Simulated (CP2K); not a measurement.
# Energy of NaCl along an even scaling of the cell

System: NaCl (Fm-3m, 2 atoms in the cell).
Method: Kohn-Sham DFT of a periodic cell, LDA, GTH-PADE with UZH-TZVP basis, no spin polarisation (CP2K 2026.2).

The 6 runs differ only in the geometry, by an even scaling of the cell at fixed fractional positions. The structure derives from a Materials Project entry.

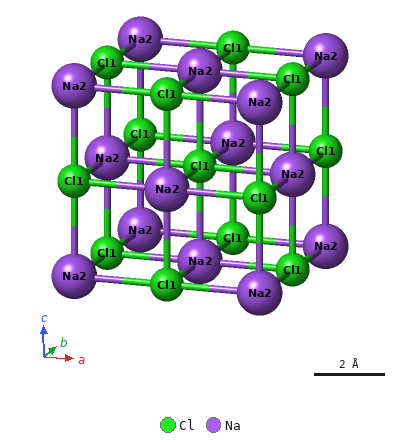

Figure 1. The structure of run 4 (ball-and-stick view of the cell 4 times as large as that of the calculation, set on its symmetry axes, seen slightly off an axis; atoms are numbered from 1 in the order of the input).

**Input of run 4**
```
&GLOBAL
  PROJECT nacl_eos
  RUN_TYPE ENERGY_FORCE
  PRINT_LEVEL LOW
&END GLOBAL
&FORCE_EVAL
  METHOD QS
  STRESS_TENSOR ANALYTICAL
  &DFT
    BASIS_SET_FILE_NAME BASIS_MOLOPT_UZH
    POTENTIAL_FILE_NAME GTH_POTENTIALS
    WFN_RESTART_FILE_NAME previous-RESTART.kp
    &MGRID
      CUTOFF 1350
      REL_CUTOFF 60
      NGRIDS 5
    &END MGRID
    &QS
      METHOD GPW
      EPS_DEFAULT 1.0E-9
    &END QS
    &KPOINTS
      SCHEME MONKHORST-PACK 8 8 8
      GAMMA_CENTERED T
      SYMMETRY T
      SYMMETRY_BACKEND SPGLIB
    &END KPOINTS
    &SCF
      SCF_GUESS RESTART
      EPS_SCF 1.0E-6
      MAX_SCF 100
      ADDED_MOS 10
      CHOLESKY OFF
      EPS_EIGVAL 1.0E-7
      &DIAGONALIZATION ON
        ALGORITHM STANDARD
      &END DIAGONALIZATION
      &MIXING ON
        METHOD BROYDEN_MIXING
        ALPHA 0.4
        BETA 1.5
        NBUFFER 8
      &END MIXING
      &SMEAR ON
        METHOD FERMI_DIRAC
        ELECTRONIC_TEMPERATURE [K] 116.045
      &END SMEAR
    &END SCF
    &XC
      &XC_FUNCTIONAL
        &LDA_X
        &END LDA_X
        &LDA_C_PW
        &END LDA_C_PW
      &END XC_FUNCTIONAL
    &END XC
    &PRINT
      &KPOINTS ON
      &END KPOINTS
      &MULLIKEN ON
      &END MULLIKEN
      &MO ON
        ENERGIES T
        OCCUPATION_NUMBERS T
        &EACH
          QS_SCF 0
        &END EACH
        ADD_LAST NUMERIC
      &END MO
    &END PRINT
  &END DFT
  &SUBSYS
    &CELL
      A 3.9775710850 0.0000000000 0.0000000000
      B 1.9887855425 3.4446776050 0.0000000000
      C 1.9887855425 1.1482258684 3.2476731913
      PERIODIC XYZ
    &END CELL
    &COORD
      SCALED
      Cl  0.5000000000 0.5000000000 0.5000000000
      Na  0.0000000000 0.0000000000 0.0000000000
    &END COORD
    &KIND Cl
      BASIS_SET TZVP-MOLOPT-PBE-GTH-q7
      POTENTIAL GTH-PADE-q7
    &END KIND
    &KIND Na
      BASIS_SET TZVP-MOLOPT-PBE-GTH-q9
      POTENTIAL GTH-PADE-q9
    &END KIND
    &PRINT
      &ATOMIC_COORDINATES ON
      &END ATOMIC_COORDINATES
      &CELL ON
      &END CELL
    &END PRINT
  &END SUBSYS
  &PRINT
    &FORCES ON
    &END FORCES
    &STRESS_TENSOR ON
    &END STRESS_TENSOR
  &END PRINT
&END FORCE_EVAL
```

Command:
```bash
OMP_NUM_THREADS=2 cp2k.psmp -i nacl_eos.inp -o nacl_eos.out
```

Lattice vectors (Å) and fractional positions of run 4:
```
   3.977571    0.000000    0.000000
   1.988786    3.444678    0.000000
   1.988786    1.148226    3.247673
Cl  0.500000  0.500000  0.500000
Na  0.000000  0.000000  0.000000
```

Run 5 differs from it as follows:
```diff
-      A 3.9775710850 0.0000000000 0.0000000000
-      B 1.9887855425 3.4446776050 0.0000000000
-      C 1.9887855425 1.1482258684 3.2476731913
+      A 4.0034001924 0.0000000000 0.0000000000
+      B 2.0017000962 3.4670462681 0.0000000000
+      C 2.0017000962 1.1556820894 3.2687625692
```

**Results, with one run withheld**

| run | volume per atom (Å³) | free energy per atom, from the lowest run given (meV) | pressure (GPa) | gap on the mesh (eV) |
| --- | --- | --- | --- | --- |
| 1 | 20.504 | 0.05 | 0.35 | 5.01 |
| 2 | 20.940 | 0.00 | −0.30 | 4.92 |
| 3 | 21.376 | 1.63 | −0.88 | 4.84 |
| 4 | 22.249 | 9.15 | −1.85 | 4.68 |
| 5 | 22.685 | ? | ? | ? |
| 6 | 23.121 | 21.37 | −2.61 | 4.54 |

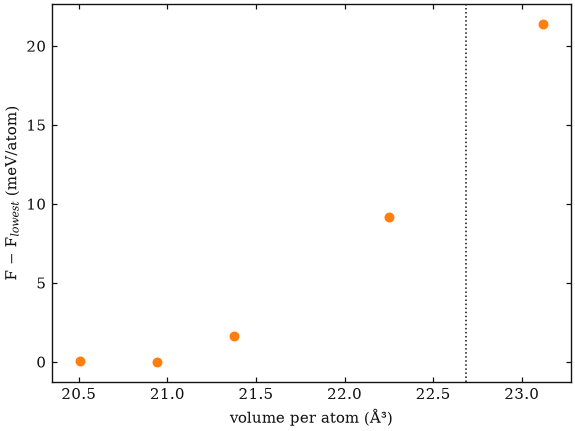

Figure 2. Free energy per atom of the runs given; the dotted line marks run 5.

Fit the runs given and predict run 5.

A cubic polynomial in V^(−2/3) (the Birch–Murnaghan form), fitted to the 5 runs given, misses them by at most 0.01 meV per atom. With x = V^(−2/3) − 0.12892 Å⁻², it reads F = 3.0669 − 1807.9 x + 2.4858e+05 x² + 5.5933e+05 x³ (meV per atom). At run 5 it gives 14.74 meV per atom, and the run itself gives 14.74. The slope of the fit gives a pressure −dF/dV of −2.25 GPa there, and the run prints −2.25 GPa. The fit has its minimum at 20.731 Å³ per atom, where V d²F/dV² gives 30.7 GPa: the bulk modulus at this level, since symmetry fixes the shape and the positions. The gap on the mesh goes, without turning, from 5.01 eV in run 1 to 4.54 eV in run 6; run 5 has 4.61 eV. These are gaps of this functional on this mesh, which can miss the band edges; they aren't the measured gap.

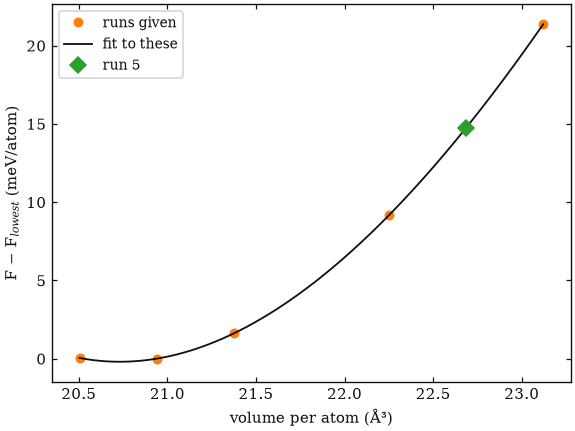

Figure 3. The fit and the withheld run.

**Some lines of the output (run 5)**
```
[...]
 MO| Band gap:            0.259831 a.u.          7.070359 eV
 MO| Band gap:            0.270394 a.u.          7.357805 eV
 MO| Band gap:            0.286758 a.u.          7.803077 eV
 MO| Band gap:            0.292466 a.u.          7.958402 eV
 MO| Band gap:            0.303170 a.u.          8.249688 eV
 MO| Band gap:            0.325067 a.u.          8.845521 eV
 MO| Band gap:            0.323164 a.u.          8.793732 eV
 MO| Band gap:            0.280290 a.u.          7.627091 eV
 MO| Band gap:            0.256134 a.u.          6.969749 eV
 MO| Band gap:            0.266417 a.u.          7.249571 eV
 MO| Band gap:            0.311047 a.u.          8.464029 eV
 MO| Band gap:            0.338364 a.u.          9.207341 eV
 MO| Band gap:            0.346342 a.u.          9.424454 eV
 MO| Band gap:            0.302736 a.u.          8.237861 eV
```

Time and hardware: 6 timed runs behind this (LDA single point; inputs of 2 atoms) took 18 to 23 s of wall time each (median 21 s), on 2 threads of Arm Neoverse N1. The hosts were shared with other jobs, which can slow a run.
